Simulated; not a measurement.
System: Ga₂O₃, space group C2/m (No. 12).

The given structure:
```cif
data_structure
_symmetry_space_group_name_H-M 'P 1'
_symmetry_Int_Tables_number 1
_cell_length_a 6.2930
_cell_length_b 6.2930
_cell_length_c 5.7981
_cell_angle_alpha 103.414
_cell_angle_beta 103.414
_cell_angle_gamma 27.928
_cell_volume 104.42
loop_
_atom_site_label
_atom_site_type_symbol
_atom_site_fract_x
_atom_site_fract_y
_atom_site_fract_z
_atom_site_occupancy
Ga1 Ga 0.34134 0.34134 0.68598 1
Ga2 Ga 0.65866 0.65866 0.31402 1
Ga3 Ga 0.90950 0.90950 0.20540 1
Ga4 Ga 0.09050 0.09050 0.79460 1
O1 O 0.50410 0.50410 0.74340 1
O2 O 0.49590 0.49590 0.25660 1
O3 O 0.82670 0.82670 0.43680 1
O4 O 0.17330 0.17330 0.56320 1
O5 O 0.83550 0.83550 0.89020 1
O6 O 0.16450 0.16450 0.10980 1
```

How it was computed, with an electronic-structure code: plane-wave DFT, no spin polarisation; energies at scaled volumes of the given cell, shape and fractions fixed, counted from the fit's minimum, third-order Birch-Murnaghan fit. Level: PBE.

```
       setting                  value
        k mesh                  9×9×5
   occupations            Fermi–Dirac
smearing width                0.05 eV
    potentials  built-in PAW small core
   wave cutoff                 420 eV
density cutoff                1680 eV
```

Describe the result: the energy and pressure against volume. The volume takes the values 9.82, 10.02, 10.23, 10.44, 10.65, 10.86, 11.07 Å³/atom.

A third-order Birch–Murnaghan fit gives V0 = 10.95 Å³/atom, B0 = 182 GPa and B′ = 4.4. The energy is 80.98 meV/atom at volume 9.82 Å³/atom and 0.73 meV/atom at 11.07 Å³/atom; the lowest computed point is at volume 10.86 Å³/atom (0.41 meV/atom). The pressure falls from 25.29 GPa at volume 9.82 Å³/atom to −1.93 GPa at 11.07 Å³/atom, and changes sign near 10.95 Å³/atom.

| volume (Å³/atom) | energy (meV/atom) | pressure (GPa) |
| --- | --- | --- |
| 9.82 | 80.98 | 25.29 |
| 10.02 | 51.87 | 19.49 |
| 10.23 | 29.94 | 14.26 |
| 10.44 | 14.46 | 9.56 |
| 10.65 | 4.82 | 5.32 |
| 10.86 | 0.41 | 1.51 |
| 11.07 | 0.73 | −1.93 |

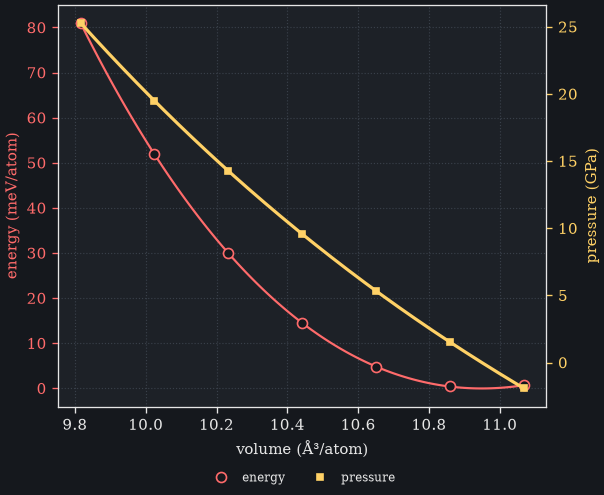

Caveats: the atomic fractions, and in a volume scan the shape, are frozen while scaling, which makes layered, chain and framework solids too stiff.

The PBE equation of state behind this (10 atoms in its input) took 4 min of wall time on 2 threads of Arm Neoverse N1. The host was shared, so the time is rough. The program was a development build.
